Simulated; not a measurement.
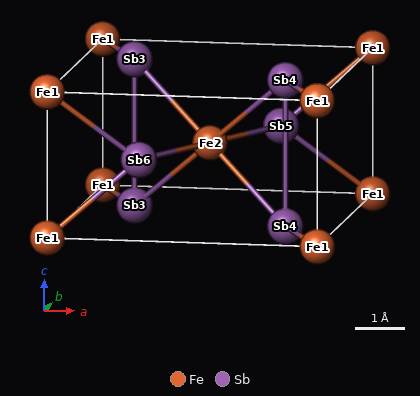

Fig. 1: The input geometry (ball-and-stick view of the cell of the calculation, seen slightly off an axis; atoms are numbered from 1 in the order of the input). An atom can appear more than once, as a periodic image.

**FeSb2: geometry relaxation (part 1 of 2)**

System: FeSb2 (6 atoms in the cell).
Method: DFT PBEsol, scalar-relativistic, plane waves, PAW, no spin polarisation.

The structure derives from an entry of the Crystallography Open Database. It belongs to a series of runs on one base structure; here: volume × 0.97, shape and atoms relaxed. Figures and captions count atoms from 1; the log counts them from 0 in places.

### Log
```
Engine: dft, x86_64-unknown-linux-gnu
Pseudopotentials: kind: paw
Pseudopotential: Fe, paw, valence charge 16, recommended cutoff 420 eV (normal), Fe.paw
Pseudopotential: Sb, paw, valence charge 15, recommended cutoff 420 eV (normal), Sb.paw
Functional definition: PBEsol
  exchange = pbesol_x
  correlation = pbesol_c
Crystal: 6 atoms, lattice volume = 112.258 Å³
Basis set: ecut = 420 eV, 2185 PW (Γ), exchange–correlation on 80×90×48 points (8 copies of the dense FFT grid, shifted against one another)
Bands: 56, of which v1, the nominal top of the filled ones, is band 46 counted from 1 (45 counted from 0)
Symmetry: 8 space group operations
Space group: Pnnm (ITA 58), of the structure as read, at distance tolerance 4.8e-5 Å
k-points: 112 of 432
Non-local potential: Fe, projectors of the file, l = 0: 3, l = 1: 2, l = 2: 3, l = 3: 1
Non-local potential: Sb, projectors of the file, l = 0: 2, l = 1: 2, l = 2: 2, l = 3: 2
PAW form: soft (Blöchl's): semilocal exchange-correlation on the pseudo side does not see the compensation charge
PAW frozen core: Fe, regenerated for the run's functional, and the local potential with it (the file was generated under x = pbe(κ = 0.804, μ = 0.2195149727645171), c = pbe(β = 0.06672455060314922))
PAW frozen core: Sb, regenerated for the run's functional, and the local potential with it (the file was generated under x = pbe(κ = 0.804, μ = 0.2195149727645171), c = pbe(β = 0.06672455060314922))
PAW one-centre angular grid: Fe, 590 points (default); XC on 64 Gauss nodes
PAW one-centre angular grid: Sb, 590 points (default); XC on 64 Gauss nodes
Initial density: superposition of atomic densities (neutral atoms: chi_scale 0, normalization atom), corrected by the library's trained network
Initial wavefunctions: pseudopotential atomic-orbital guess
Functional: x = pbesol(κ = 0.804, μ = 0.12345679012345678), c = pbesol(β = 0.046)
SCF iter   1: F=—  HF=-34530.594983 eV  |F-HF|=—  |Δ(HF+E_count)|=         —  Δρ=1.80e-2  dr2=3.11e-1  ethr=1.77e-3  ⟨swp⟩=7.1  Hψ=24230  notcnv=0  defer=14
preconditioner: auto → Kerker (q_TF=auto, 2.639 Å⁻¹)  [metal: Δε(μ)=0.091 eV  Ē_g=20.320 eV  σ=0.100 eV  W_gap=0.47  n_scr=38 (ndim 8)  ℏωp=30.6 eV  f_vac=0.000  D(μ)=0.51/eV (n_scr^D=0)]
SCF iter   2: F=—  HF=-34530.568657 eV  |F-HF|=—  |Δ(HF+E_count)|=   2.63e-2  Δρ=7.17e-3  dr2=6.04e-2  ethr=3.38e-4  ⟨swp⟩=2.0  Hψ=8063  notcnv=0  defer=162
SCF iter   3: F=—  HF=-34530.563449 eV  |F-HF|=—  |Δ(HF+E_count)|=   5.21e-3  Δρ=8.66e-4  dr2=1.58e-3  ethr=6.57e-5  ⟨swp⟩=1.3  Hψ=6067  notcnv=0  defer=162
SCF iter   4: F=—  HF=-34530.563290 eV  |F-HF|=—  |Δ(HF+E_count)|=   1.59e-4  Δρ=2.08e-4  dr2=8.13e-5  ethr=1.72e-6  ⟨swp⟩=2.0  Hψ=7619  notcnv=0  defer=162
SCF iter   5: F=—  HF=-34530.563283 eV  |F-HF|=—  |Δ(HF+E_count)|=   7.15e-6  Δρ=1.79e-4  dr2=1.19e-5  ethr=8.84e-8  ⟨swp⟩=2.1  Hψ=8280  notcnv=0  defer=162
SCF iter   6: F=—  HF=-34530.563278 eV  |F-HF|=—  |Δ(HF+E_count)|=   5.11e-6  Δρ=3.65e-5  dr2=1.74e-6  ethr=1.30e-8  ⟨swp⟩=2.1  Hψ=10627  notcnv=0  defer=162
SCF iter   7: F=—  HF=-34530.563278 eV  |F-HF|=—  |Δ(HF+E_count)|=   4.90e-8  Δρ=2.45e-5  dr2=5.73e-7  ethr=1.89e-9  ⟨swp⟩=2.0  Hψ=11130  notcnv=0  defer=162
SCF iter   8: F=-34530.563278 eV  HF=-34530.563278 eV  |F-HF|=7.73e-9  |Δ(HF+E_count)|=   6.86e-8  Δρ=5.24e-6  dr2=2.37e-8  ethr=1.09e-10  ⟨swp⟩=12.2  Hψ=41294  notcnv=0
SCF 1 converged in 8 iterations: F = -34530.563278 eV  dr2 = 2.37e-8
  greatest PAW one-centre occupation: 1.001 electrons in one spin orbital (limit 2), on the Fe atom at site 0 (counted from 0), in its partial waves of l = 1
relax step   1: F+E_penalty+E_count = -34530.56327780 eV  Δ(F+E_penalty+E_count) = +0.000e0 eV  max|allowed force component| = 4.064e-2 eV/Å  Δτ_max = 0.0000 Å  P = +3.987 GPa  Ω = 112.258 Å³  fix = [volume]  reactions: volume +3.987 GPa  (8 SCF iters, dr2 threshold 1.00e-7 eV, accepted)
Basis set: ecut = 420 eV, 2173 PW (Γ), exchange–correlation on 80×90×48 points (8 copies of the dense FFT grid, shifted against one another)
Initial density: handed on by an earlier stage of this run
Initial wavefunctions: those handed on with the density
iter 1 solved again at ethr=8.74e-7 eV; its pass at ethr=3.10e-3 eV (dr2=8.04e-4 eV) is discarded
SCF iter   1: F=—  HF=-34530.563080 eV  |F-HF|=—  |Δ(HF+E_count)|=         —  Δρ=1.42e-3  dr2=9.77e-4  ethr=8.74e-7  ⟨swp⟩=2.4  Hψ=32159  notcnv=0
preconditioner: auto → Kerker (q_TF=auto, 2.639 Å⁻¹)  [metal: Δε(μ)=0.015 eV  Ē_g=20.318 eV  σ=0.100 eV  W_gap=0.08  n_scr=38 (ndim 8)  ℏωp=30.6 eV  f_vac=0.000  D(μ)=0.99/eV (n_scr^D=4)]
SCF iter   2: F=—  HF=-34530.562793 eV  |F-HF|=—  |Δ(HF+E_count)|=   2.87e-4  Δρ=6.39e-4  dr2=2.90e-4  ethr=8.74e-7  ⟨swp⟩=1.0  Hψ=6273  notcnv=0
SCF iter   3: F=—  HF=-34530.562708 eV  |F-HF|=—  |Δ(HF+E_count)|=   8.54e-5  Δρ=1.52e-4  dr2=3.12e-5  ethr=3.15e-7  ⟨swp⟩=2.2  Hψ=8126  notcnv=0
SCF iter   4: F=—  HF=-34530.562699 eV  |F-HF|=—  |Δ(HF+E_count)|=   8.78e-6  Δρ=3.45e-5  dr2=1.07e-6  ethr=3.39e-8  ⟨swp⟩=2.0  Hψ=8174  notcnv=0
iter 5 did not close the SCF: its close was put off for the readings that it lacked (scf_convergence_deferred on its scf_iter line)
SCF iter   5: F=-34530.562699 eV  HF=-34530.562699 eV  |F-HF|=1.28e-7  |Δ(HF+E_count)|=   1.13e-7  Δρ=1.92e-5  dr2=1.67e-7  ethr=1.16e-9  ⟨swp⟩=2.3  Hψ=9329  notcnv=0
SCF iter   6: F=-34530.562699 eV  HF=-34530.562699 eV  |F-HF|=2.57e-8  |Δ(HF+E_count)|=   4.32e-8  Δρ=6.81e-6  dr2=3.56e-8  ethr=1.82e-10  ⟨swp⟩=6.6  Hψ=38835  notcnv=0
SCF 2 converged in 6 iterations: F = -34530.562699 eV  dr2 = 3.56e-8
  greatest PAW one-centre occupation: 1.001 electrons in one spin orbital (limit 2), on the Fe atom at site 1 (counted from 0), in its partial waves of l = 1
relax step   2: F+E_penalty+E_count = -34530.56269886 eV  Δ(F+E_penalty+E_count) = +5.789e-4 eV  max|allowed force component| = 2.541e-2 eV/Å  Δτ_max = 0.0074 Å  P = +3.766 GPa  Ω = 112.258 Å³  energy of the carried Pulay correction = -8.211e-18 eV  fix = [volume]  (6 SCF iters, dr2 threshold 5.74e-7 eV, rejected (line search))
Basis set: ecut = 420 eV, 2177 PW (Γ), exchange–correlation on 80×90×48 points (8 copies of the dense FFT grid, shifted against one another)
iter 1 solved again at ethr=3.13e-7 eV; its pass at ethr=3.10e-3 eV (dr2=2.88e-4 eV) is discarded
SCF iter   1: F=—  HF=-34530.564616 eV  |F-HF|=—  |Δ(HF+E_count)|=         —  Δρ=8.70e-4  dr2=3.86e-4  ethr=3.13e-7  ⟨swp⟩=3.0  Hψ=29369  notcnv=0
preconditioner: auto → Kerker (q_TF=auto, 2.639 Å⁻¹)  [metal: Δε(μ)=0.005 eV  Ē_g=20.318 eV  σ=0.100 eV  W_gap=0.03  n_scr=38 (ndim 8)  ℏωp=30.6 eV  f_vac=0.000  D(μ)=1.01/eV (n_scr^D=4)]
SCF iter   2: F=—  HF=-34530.564508 eV  |F-HF|=—  |Δ(HF+E_count)|=   1.08e-4  Δρ=3.70e-4  dr2=1.02e-4  ethr=3.13e-7  ⟨swp⟩=1.1  Hψ=6280  notcnv=0
SCF iter   3: F=—  HF=-34530.564474 eV  |F-HF|=—  |Δ(HF+E_count)|=   3.42e-5  Δρ=9.75e-5  dr2=1.24e-5  ethr=1.11e-7  ⟨swp⟩=2.0  Hψ=6915  notcnv=0
SCF iter   4: F=—  HF=-34530.564476 eV  |F-HF|=—  |Δ(HF+E_count)|=   1.88e-6  Δρ=3.47e-5  dr2=7.55e-7  ethr=1.35e-8  ⟨swp⟩=2.0  Hψ=8005  notcnv=0
SCF iter   5: F=—  HF=-34530.564474 eV  |F-HF|=—  |Δ(HF+E_count)|=   1.74e-6  Δρ=1.41e-5  dr2=9.68e-8  ethr=8.21e-10  ⟨swp⟩=2.0  Hψ=10619  notcnv=0
SCF iter   6: F=—  HF=-34530.564474 eV  |F-HF|=—  |Δ(HF+E_count)|=   2.28e-8  Δρ=4.65e-6  dr2=2.21e-8  ethr=1.05e-10  ⟨swp⟩=2.1  Hψ=8556  notcnv=0
SCF iter   7: F=—  HF=-34530.564474 eV  |F-HF|=—  |Δ(HF+E_count)|=   1.11e-9  Δρ=1.47e-6  dr2=1.10e-9  ethr=2.41e-11  ⟨swp⟩=1.3  Hψ=6326  notcnv=0
SCF iter   8: F=-34530.564474 eV  HF=-34530.564474 eV  |F-HF|=1.46e-11  |Δ(HF+E_count)|=  2.33e-10  Δρ=3.21e-7  dr2=9.28e-11  ethr=1.00e-12  ⟨swp⟩=6.9  Hψ=29924  notcnv=0
SCF 3 converged in 8 iterations: F = -34530.564474 eV  dr2 = 9.28e-11
relax step   3: F+E_penalty+E_count = -34530.56447380 eV  Δ(F+E_penalty+E_count) = -1.196e-3 eV  max|allowed force component| = 4.507e-3 eV/Å  Δτ_max = 0.0038 Å  P = +3.876 GPa  Ω = 112.258 Å³  energy of the carried Pulay correction = +1.642e-17 eV  fix = [volume]  reactions: volume +3.876 GPa  (8 SCF iters, accepted)
Initial wavefunctions: pseudopotential atomic-orbital guess (no wavefunctions were taken with the density)
iter 1 solved again at ethr=1.77e-7 eV; its pass at ethr=3.10e-3 eV (dr2=1.63e-4 eV) is discarded
SCF iter   1: F=—  HF=-34530.564479 eV  |F-HF|=—  |Δ(HF+E_count)|=         —  Δρ=1.39e-5  dr2=7.79e-9  ethr=1.77e-7  ⟨swp⟩=3.0  Hψ=38751  notcnv=0
eigensolver tolerance schedule: the retry pair's looser diagonalisation over-reported the residual by 20889.82 of it (diagonalisation noise at an unbounded share of the residual, at the tolerance the schedule requests for it); recorded, not acted on — ethr = c·dr2/N_el stays at c = 1.0e-1
preconditioner: auto → Kerker (q_TF=auto, 2.639 Å⁻¹)  [metal: Δε(μ)=0.017 eV  Ē_g=20.318 eV  σ=0.100 eV  W_gap=0.10  n_scr=38 (ndim 8)  ℏωp=30.6 eV  f_vac=0.000  D(μ)=1.06/eV (n_scr^D=4)]
SCF iter   2: F=—  HF=-34530.564485 eV  |F-HF|=—  |Δ(HF+E_count)|=   6.20e-6  Δρ=7.23e-6  dr2=2.98e-9  ethr=8.46e-12  ⟨swp⟩=3.2  Hψ=15506  notcnv=0
iter 3 did not close the SCF: its close was put off for the readings that it lacked (scf_convergence_deferred on its scf_iter line)
SCF iter   3: F=-34530.564485 eV  HF=-34530.564485 eV  |F-HF|=1.31e-10  |Δ(HF+E_count)|=   3.86e-8  Δρ=6.60e-7  dr2=1.82e-10  ethr=3.24e-12  ⟨swp⟩=2.1  Hψ=11353  notcnv=0
iter 4 did not close the SCF: its close was put off for the readings that it lacked (scf_convergence_deferred on its scf_iter line)
SCF iter   4: F=-34530.564485 eV  HF=-34530.564485 eV  |F-HF|=0.00e0  |Δ(HF+E_count)|=  1.46e-11  Δρ=1.92e-7  dr2=2.12e-11  ethr=1.00e-12  ⟨swp⟩=1.0  Hψ=6272  notcnv=0
iter 5 did not close the SCF: its close was put off for the readings that it lacked (scf_convergence_deferred on its scf_iter line)
SCF iter   5: F=-34530.564485 eV  HF=-34530.564485 eV  |F-HF|=1.46e-11  |Δ(HF+E_count)|=  1.46e-11  Δρ=8.98e-8  dr2=5.39e-12  ethr=1.00e-12  ⟨swp⟩=1.0  Hψ=6272  notcnv=0
iter 6 did not close the SCF: its close was put off for the readings that it lacked (scf_convergence_deferred on its scf_iter line)
SCF iter   6: F=-34530.564485 eV  HF=-34530.564485 eV  |F-HF|=7.28e-12  |Δ(HF+E_count)|=  7.28e-12  Δρ=2.94e-8  dr2=3.19e-13  ethr=1.00e-12  ⟨swp⟩=1.0  Hψ=6272  notcnv=0
SCF iter   7: F=-34530.564485 eV  HF=-34530.564485 eV  |F-HF|=1.46e-11  |Δ(HF+E_count)|=  7.28e-12  Δρ=6.92e-9  dr2=4.83e-14  ethr=1.00e-12  ⟨swp⟩=3.6  Hψ=22978  notcnv=0
SCF 4 converged in 7 iterations: F = -34530.564485 eV  dr2 = 4.83e-14
relax step   4: F+E_penalty+E_count = -34530.56448495 eV  Δ(F+E_penalty+E_count) = -1.115e-5 eV  max|allowed force component| = 4.515e-3 eV/Å  Δτ_max = 0.0000 Å  P = +3.877 GPa  Ω = 112.258 Å³  fix = [volume]  reactions: volume +3.877 GPa  stress off target by 9.08e-3 GPa on what of the cell is left free  SCF on the basis re-selected at this cell (its energy is not comparable with the rows above)  (7 SCF iters)
```

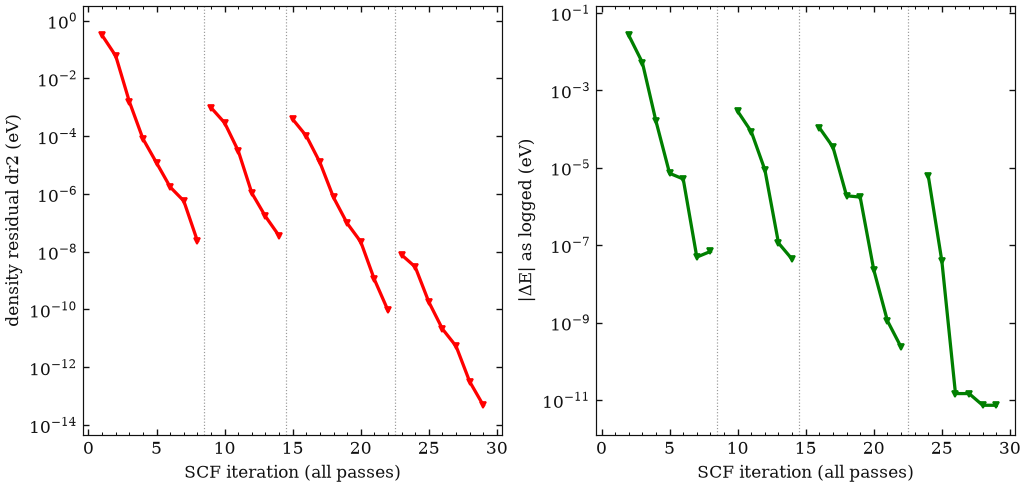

Fig. 2: Convergence of the self-consistent field: density residual dr2 and size of the energy change against the SCF iteration. The dotted lines part the SCF passes of the relaxation: geometry steps, rejected trials and re-solves on a re-selected basis. The passes take 8, 6, 8 and 7 iterations.

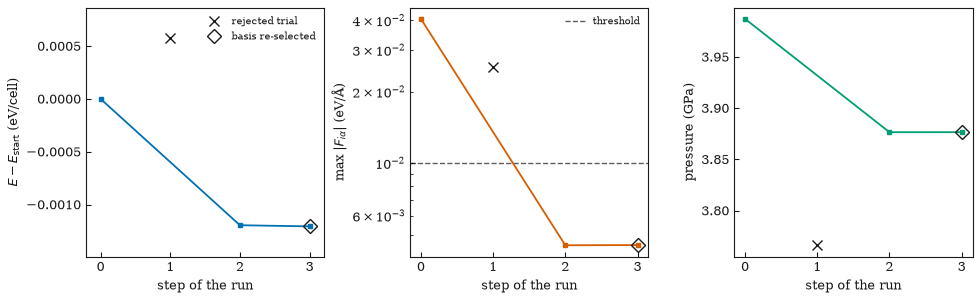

Fig. 3: Progress of the relaxation, step by step (the first geometry is step 0 here and step 1 in the log). The atoms keep their places relative to the cell (all moves are under 0.005 Å). Distances before and after: Sb3–Sb3 3.086 → 3.077 Å. The space group stays Pnnm (No. 58). Over 2 geometry steps the energy falls by 1.2 meV per cell of the calculation. The largest force component goes from 0.041 to 0.0045 eV/Å. Pressure: 3.99 GPa at the start and 3.88 GPa at the end. The line search rejected the trial step at point 1 (counted from 0) and went back. A last SCF at the same geometry on a re-selected plane-wave basis shifts the energy by next to nothing (0.0 meV per cell of the calculation). (Atoms are counted from 1 in the order of the input.)

```
basis re-selected at this cell: Δ(F+E_penalty+E_count) = -1.115e-5 eV, ΔP = +0.000 GPa vs the last step (what re-selecting the basis moved, of the pressure what is left beyond the Pulay correction that the steps carried, after the strain that the cell walked since its last selection, with what the two solves' SCF thresholds leave and, on support functions, any second-order correction that the steps lacked; it is no measure of the basis error at this ecutwfc). This SCF's stress stands 9.08e-3 GPa from its target on what of the cell is left free (relax.cell.stress_tol is 1.00e-1 GPa) and its largest allowed force component is 4.51e-3 eV/Å (relax.f_tol is 1.00e-2 eV/Å): within both
SCF converged after 7 iterations
Free energy (F): -34530.564485 eV
Harris-Foulkes:  -34530.564485 eV  (|F-HF|=1.46e-11)
Internal energy: -34530.559203 eV  (E = F + TS)
E sigma→0 (E₀):  -34530.561844 eV
Entropy (-TS):   -0.005282 eV (-0.880 meV/atom)
Fermi energy:    14.814596 eV
```

Cost: a run of the PBEsol fixed-volume relaxation behind this (6 atoms in its input) needed 54 s of wall time on 2 threads of Intel Xeon 6975P-C (Granite Rapids), with a peak memory of 0.8 GiB. Command: `dft run input.yaml --threads 2 --pin off --max-ram 5120MiB --backend cpu --events-out ev --progress --plain --runs-dir out`. The host was shared, so the time is rough. The program was a development build.
